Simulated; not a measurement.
## Electronic structure of Ba in real space

Input

```
crystal:
  lattice:
    - [3.9177175405, 0.0, 0.0]
    - [0.0, 3.9177175405, 0.0]
    - [0.0, 0.0, 3.9177175405]
  atoms:
    - { symbol: Ba, position: [0.0, 0.0, 0.0] }
hamiltonian:
  xc: r2scan
  pseudopotentials: { kind: paw }
kpoints:
  mp_grid: { grid: [7, 7, 7] }
scf:
  occupations: { method: fermi_dirac, width: 0.05 }
output:
  forces: true
  stress: true
  eigenvalues: true
  write_density: true
  write_potential: true
  elf: true
  volumetric_format: npy
relax:
  f_tol: 0.01
  max_steps: 40
  cell: { stress_tol: 0.05 }
```

Command:

```sh
dft run input.yaml --threads 2 --pin off --max-ram 5632MiB --backend cpu --events-out ev --progress --plain --runs-dir out
```

Below, planes, directions and counts refer to the conventional cell (a = 3.92 Å, b = 3.92 Å, c = 3.92 Å, α = 90.00°, β = 90.00°, γ = 90.00°).

Space group Pm-3m; a cell that goes back to a database of computed crystals (as listed there, or changed since), not necessarily the ambient phase.

Method: Kohn-Sham DFT of a periodic cell, r2SCAN, built-in PAW.

The density is the valence pseudo-density of a PAW calculation; it isn't the true density close to the nuclei.

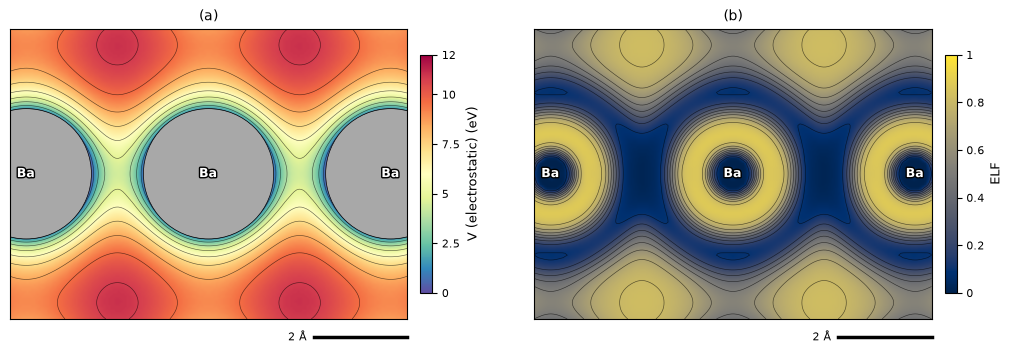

Figure 1. (a) electrostatic potential (local pseudopotential plus Hartree) felt by an electron; (b) ELF on the (101) plane of the conventional cell. Grey discs cover the atomic cores in the potential map.

### What do the fields say about this system?

Atoms in the plane: Ba. Ba–Ba (3.92 Å): the ELF is about 0 at the midpoint; no shared electron pair shows on this line. The ELF has a maximum of about 0.80 in the space between the atoms, 3.4 Å from eight Ba atoms, on no atom or two-centre bond. The features right at Ba lie inside the PAW spheres, where the map follows smoothed inner orbitals and isn't to be read closely. Outside the cores the potential energy rises away from the atoms and is highest about 3.4 Å from the nearest atoms; its zero is arbitrary.

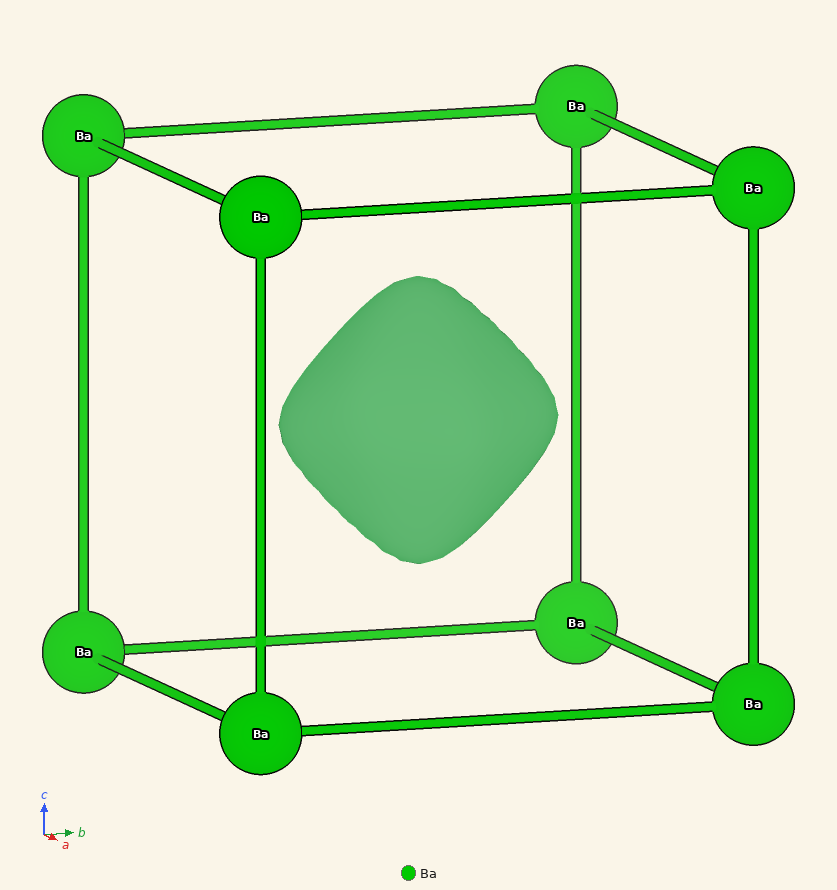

Figure 2. Isosurface of the electron localisation function at 0.7 (green), seen slightly off an axis. Only the valence region is drawn (cores and ρ < 0.01 e/Å³ removed). Sticks mark near contacts.

### What do the ELF domains correspond to?

The surface consists of one pocket between the atoms, centred on no nucleus (multi-centre or interstitial), counted in one cell of 1 atoms. Any copies at cell faces, edges or corners count once. There are no localised bonds or lone pairs at this value.

Timing: the r2SCAN cell relaxation behind this took 2.7 s of wall time on 2 threads of Arm Neoverse V2, with a peak memory of 0.4 GiB. The host was shared, and the program was a development build.
